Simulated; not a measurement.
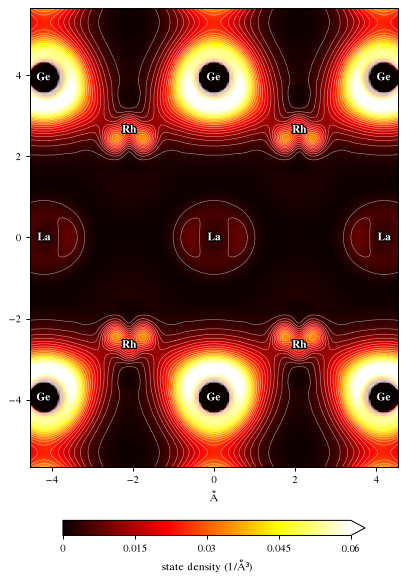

Figure 1: LaGe2Rh2. Density of the Kohn–Sham states from −10.9 to −8.2 eV about the Fermi level (a separate group of bands), scaled to one electron a cell: a map on the (010) plane of the conventional cell.

Space group I4/mmm; the calculation finds a residual pressure of about 2 GPa at this fixed cell. The cell comes from a database of computed structures, not from a measurement.

Method: DFT PBE, scalar-relativistic, plane waves, PAW.

The plotted fields are those of the smooth pseudo-waves, so they aren't physical inside the PAW spheres.

Input

```
crystal:
  lattice:
    - [0.0, -4.1942619228, 0.0]
    - [4.1942619228, 0.0, 0.0]
    - [-2.0971309614, 2.0971309614, 5.303591284]
  atoms:
    - { symbol: La, position: [0.0, 0.0, 0.0] }
    - { symbol: Ge, position: [0.62789118, 0.62789118, 0.25578236] }
    - { symbol: Ge, position: [0.37210882, 0.37210882, 0.74421764] }
    - { symbol: Rh, position: [0.75, 0.25, 0.5] }
    - { symbol: Rh, position: [0.25, 0.75, 0.5] }
basis:
  ecutwfc: 420
  fft_grid_basis: typed
kpoints:
  mp_grid: { grid: [10, 10, 10] }
hamiltonian:
  xc: pbe
  pseudopotentials: { kind: paw }
scf:
  occupations: { method: gaussian, width: 0.05 }
  n_extra_bands: 6
output:
  forces: true
  stress: false
  eigenvalues: true
  bader: false
  write_density: false
  volumetric_format: npy
  band_densities:
    - { e_range: [-0.25, 0.25] }
    - { e_range: [-1.2, 0.0] }
    - { e_range: [0.0, 1.2] }
    - { e_range: [-5.89, -3.91] }
    - { e_range: [-3.91, -1.96] }
    - { e_range: [-10.93, -8.15] }
    - { e_range: [-16.71, -16.15] }
  dos:
    e_range: [-30, 8]
    de: 0.02
    method: { smearing: { sigma: 0.03, scheme: gaussian } }
    projected: { site_lists: { Ge: [Ge], La: [La], Rh: [Rh] } }
checkpoint:
  read: start.run
  write: ck
  compress: false
  write_wavefunctions: false
  write_every: 100000
```

Launched as:

```sh
dft run input.yaml --threads 2 --pin off --max-ram 4096MiB --backend cpu --events-out ev --progress --plain --runs-dir out
```

The picture shows the conventional cell (a = 4.19 Å, b = 4.19 Å, c = 10.61 Å, α = 90.00°, β = 90.00°, γ = 90.00°).

**Describe these states.**

Löwdin projections on the PAW files' atomic orbitals give Ge 4s (60 %), Rh 4d (10 %) and Rh 5s (10 %).
In space (atomic cells sized by Bader volumes) the density divides as Ge about 70 %, Rh about 25 % and La little.
The group holds 4 electrons when full, in the cell of the calculation (5 atoms).

Run times: of two timed runs behind this (inputs of 5 atoms), the shorter took 30 s of wall time and the longer 59 s, on 2 threads of Arm Neoverse N1. The hosts were shared with other jobs. The program was a development build.
